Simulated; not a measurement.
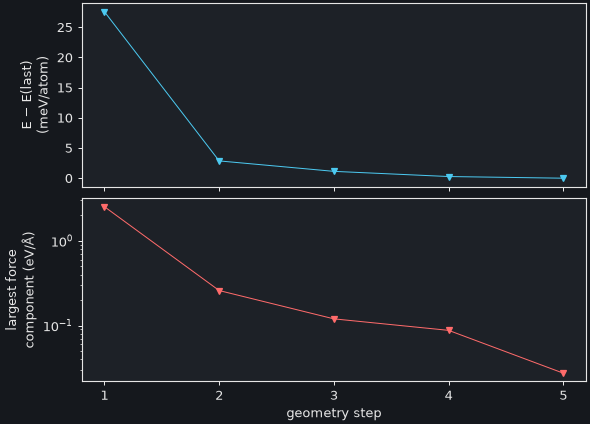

History of a geometry optimisation. The run: TePb12S11 (defect cell, 24 atoms in the cell), by the program, DFT, PBE, plane-wave PAW, default files, scalar-relativistic; cutoff 420 eV, 3×3×2 k-mesh, Fermi–Dirac smearing of 0.01 eV. Only the atoms move.

The optimisation met its thresholds at geometry 5, counting the start as the first. The energy fell by about 28 meV/atom from the first step to the last. The largest force component goes from about 2.5 eV/Å at the start to 0.027 eV/Å at the end.

The run behind this (24 atoms in its input) took 6.3 min of wall time on one thread of Arm Neoverse V2. The host was shared, so the time is rough. The program was a development build.
